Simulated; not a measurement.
A series of calculations on ZrO2

## 1. Vibrations

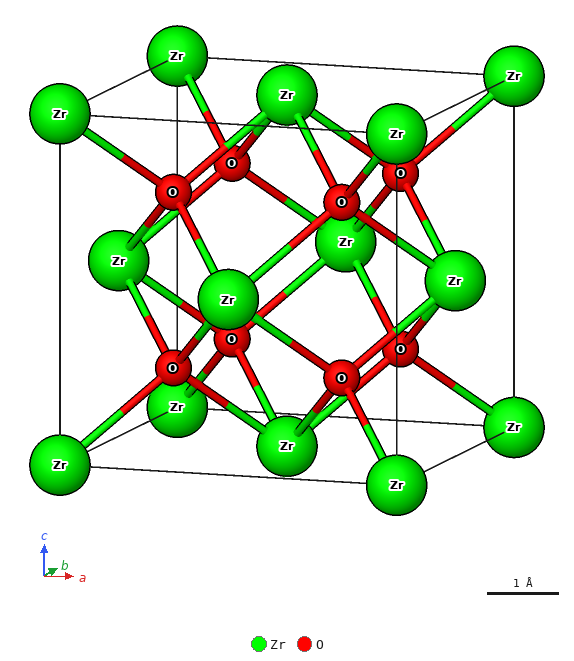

Normal modes of crystalline ZrO$_{2}$ relaxed at 4 GPa, space group Fm-3m (No. 225), at the zone centre. A ball-and-stick model of the conventional cell (4 times the calculation's cell), seen slightly off an axis. Lengths and directions refer to the drawn axes.

Method: DFT PBE, scalar-relativistic, plane waves, PAW. Set-up: plane-wave cutoff 420 eV; k-point mesh 8 × 8 × 8; occupations fixed; target pressure 4 GPa; no spin polarisation.

Frequencies are those without the non-analytic (LO–TO) term.

### Which optical modes does it have, at what frequencies, and is it stable there?

The calculation's cell holds 3 atoms, so there are 6 optical modes, in 2 levels. The optical modes span T₁u + T₂g. No level is unstable.

```
level  symmetry  frequency (cm⁻¹)         activity
    1       T₁u               238  infrared-active
    2       T₂g               562     Raman-active
```

The modes drawn as arrows (one member of each degenerate set):

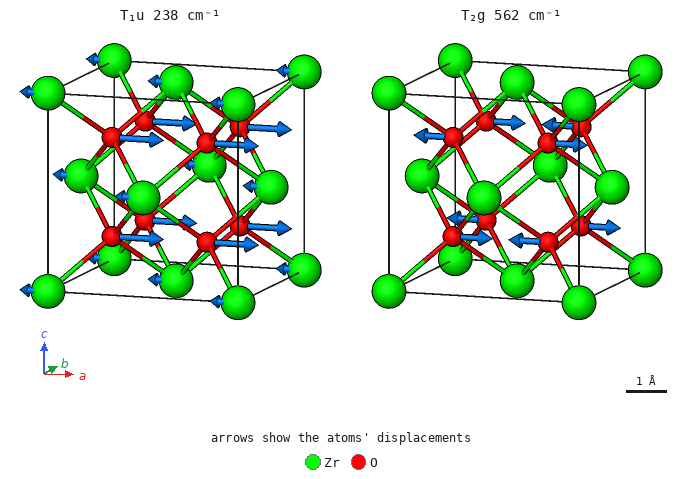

## 2. Vibrations

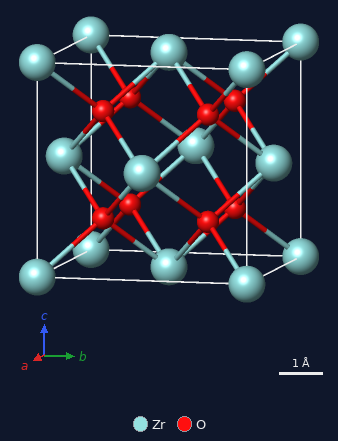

Lattice vibrations of a crystal of ZrO2 at 1.02 times its rest volume, space group Fm-3m (No. 225), at the zone centre. A ball-and-stick model of the conventional cell (4 times the calculation's cell), seen slightly off an axis. Lengths and directions refer to the drawn axes.

Level of theory: DFT PBE, scalar-relativistic, plane waves, PAW. (plane-wave cutoff 420 eV; k-point mesh 8 × 8 × 8; occupations fixed; no spin polarisation)

Frequencies are those without the non-analytic (LO–TO) term.

Q: Which optical modes does it have, at what frequencies, and is it stable there?

A: The calculation's cell holds 3 atoms, so there are 6 optical modes, in 2 levels. The optical modes span T₁u + T₂g. No level is unstable.

```
level  symmetry  frequency (cm⁻¹)         activity
    1       T₁u               196  infrared-active
    2       T₂g               533     Raman-active
```

The modes drawn as arrows (one member of each degenerate set):

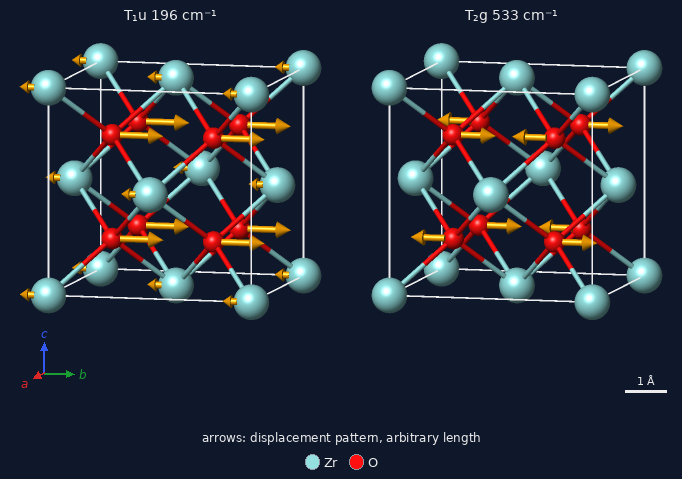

## 3. One mode

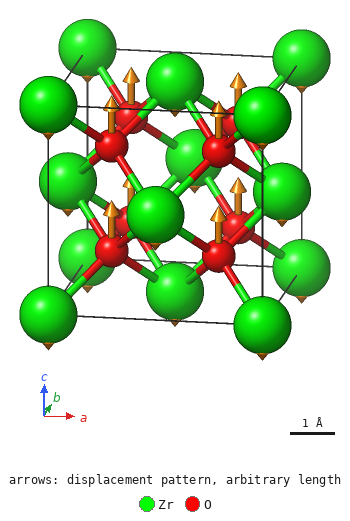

One vibrational mode of solid ZrO2 relaxed at 11 GPa at the zone centre. The orange arrows give the relative displacements of the atoms. The picture is a ball-and-stick view of the conventional cell (4 times the calculation's cell), seen slightly off an axis. Lengths and directions refer to the drawn axes.

Method: DFT PBE, scalar-relativistic, plane waves, PAW. Set-up: plane-wave cutoff 420 eV; k-point mesh 8 × 8 × 8; occupations fixed; target pressure 11 GPa; no spin polarisation.

Frequencies are those without the non-analytic (LO–TO) term.

> Give the symmetry, activity and frequency of this mode.

This is the T₁u mode (triply degenerate; one member of the set is drawn) at 8.01 THz, the lowest optical level, infrared-active by symmetry. The O sublattice moves against the Zr sublattice, along c; the kinetic energy is shared as O 74 %, Zr 26 %. Its infrared intensity is 97 (D/Å)²/amu for the set. The value is the transverse one; the longitudinal partner lies at 666 cm⁻¹.

## 4. One mode

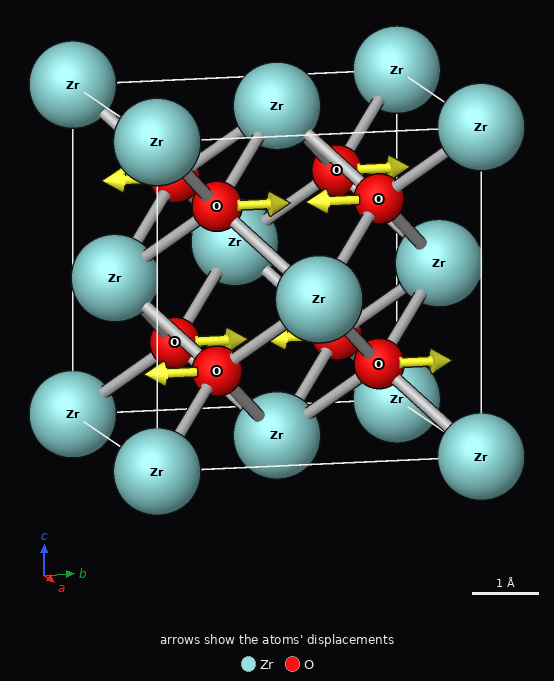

One vibrational mode of crystalline ZrO₂ relaxed at 5 GPa at the zone centre. Displacements are drawn as yellow arrows; their common scale and sign are arbitrary. The picture is a ball-and-stick view of the conventional cell (4 times the calculation's cell), seen slightly off an axis. Lengths and directions refer to the drawn axes.

Computed with DFT PBE, scalar-relativistic, plane waves, PAW.

Input file:
```yaml
crystal:
  lattice:
    - [0.0, 2.5407195303, 2.5407195303]
    - [2.5407195303, 0.0, 2.5407195303]
    - [2.5407195303, 2.5407195303, 0.0]
  atoms:
    - { symbol: Zr, position: [0.0, 0.0, 0.0] }
    - { symbol: O, position: [0.25, 0.25, 0.25] }
    - { symbol: O, position: [0.75, 0.75, 0.75] }
basis:
  ecutwfc: 420
kpoints:
  mp_grid: { grid: [8, 8, 8] }
hamiltonian:
  xc: pbe
scf:
  occupations: { method: fixed }
output:
  eigenvalues: true
phonons:
  method: dfpt
  dielectric: true
  rigid_motions: translations
  eigenvectors: true
```

Command:
```bash
dft run input.yaml --threads 1 --pin off --max-ram 3072MiB --backend cpu --events-out ev --progress --plain --runs-dir out
```

Frequencies are those without the non-analytic (LO–TO) term.

Give the symmetry, activity and frequency of this mode.

This is the T₂g mode (triply degenerate; one member of the set is drawn) at 566 cm⁻¹, the highest optical level, Raman-active by symmetry. The Zr atoms stay at rest; all motion is along b; atoms of one kind move against one another, with no net shift of their sublattice.

## 5. Softest mode

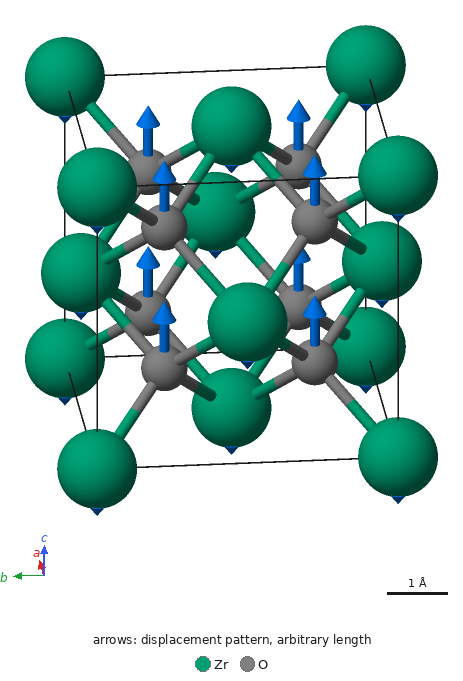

The lowest optical mode of crystalline ZrO2, space group Fm-3m (No. 225), at the zone centre. The blue arrows are the displacements of the atoms (eigenvector over the root of the mass), of arbitrary overall length and sign. Style: ball-and-stick. Shown: the conventional cell (4 times the calculation's cell), from a free direction. Lengths and directions refer to the drawn axes.

The calculation used DFT PBE, scalar-relativistic, plane waves, PAW. Set-up: plane-wave cutoff 420 eV; k-point mesh 8 × 8 × 8; occupations fixed; no spin polarisation.

Frequencies are those without the non-analytic (LO–TO) term.

### Is this crystal at a minimum with respect to the drawn distortion?

Yes: this softest mode has a real frequency, and so have all others here. That speaks for this wave vector alone: the rest of the zone wasn't checked in this run. This is the T₁u mode (triply degenerate; one member of the set is drawn) at 220 cm⁻¹, the lowest optical level, infrared-active by symmetry. The O sublattice moves against the Zr sublattice, along c; the kinetic energy is shared as O 74 %, Zr 26 %. Its infrared intensity is 96 (D/Å)²/amu for the set. The value is the transverse one; the longitudinal partner lies at 633 cm⁻¹.

## 6. Softest mode

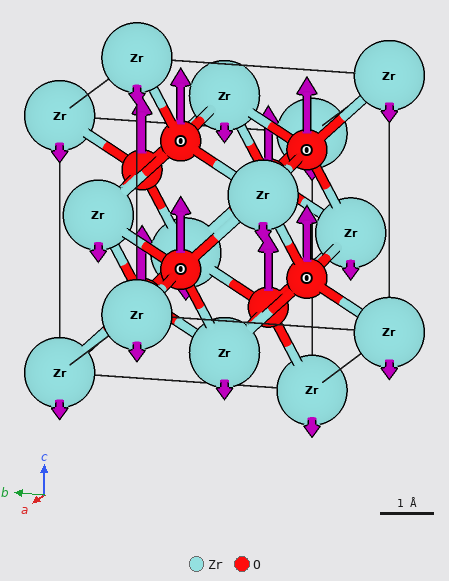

The lowest optical mode of solid ZrO2 relaxed at 22 GPa, space group Fm-3m (No. 225), at the zone centre. The purple arrows are the displacements of the atoms (eigenvector over the root of the mass), of arbitrary overall length and sign. The picture is a ball-and-stick view of the conventional cell (4 times the calculation's cell), seen from a free direction. Lengths and directions refer to the drawn axes.

Level of theory: DFT PBE, scalar-relativistic, plane waves, PAW.

The input:
```yaml
crystal:
  lattice:
    - [0.0, 2.4915898769, 2.4915898769]
    - [2.4915898769, 0.0, 2.4915898769]
    - [2.4915898769, 2.4915898769, 0.0]
  atoms:
    - { symbol: Zr, position: [0.0, 0.0, 0.0] }
    - { symbol: O, position: [0.25, 0.25, 0.25] }
    - { symbol: O, position: [0.75, 0.75, 0.75] }
basis:
  ecutwfc: 420
kpoints:
  mp_grid: { grid: [8, 8, 8] }
hamiltonian:
  xc: pbe
scf:
  occupations: { method: fixed }
output:
  eigenvalues: true
phonons:
  method: dfpt
  dielectric: true
  rigid_motions: translations
  eigenvectors: true
```

Command:
```bash
dft run input.yaml --threads 1 --pin off --max-ram 3072MiB --backend cpu --events-out ev --progress --plain --runs-dir out
```

Frequencies are those without the non-analytic (LO–TO) term.

### Is this crystal at a minimum with respect to the drawn distortion?

Yes: this softest mode has a real frequency, and so have all others here. That speaks for this wave vector alone: the rest of the zone wasn't checked in this run. This is the T₁u mode (triply degenerate; one member of the set is drawn) at 306 cm⁻¹, the lowest optical level, infrared-active by symmetry. The O sublattice moves against the Zr sublattice, along c; the kinetic energy is shared as O 74 %, Zr 26 %. Its infrared intensity is 97 (D/Å)²/amu for the set. The value is the transverse one; the longitudinal partner lies at 695 cm⁻¹.

Timing: 6 timed runs behind this (PBE phonon) took 8.7 to 14 s of wall time each (median 13 s), on one thread of AMD EPYC 9R45 (Zen 5) or Intel Xeon 6975P-C (Granite Rapids). The hosts were shared with other jobs. The program was a development build.
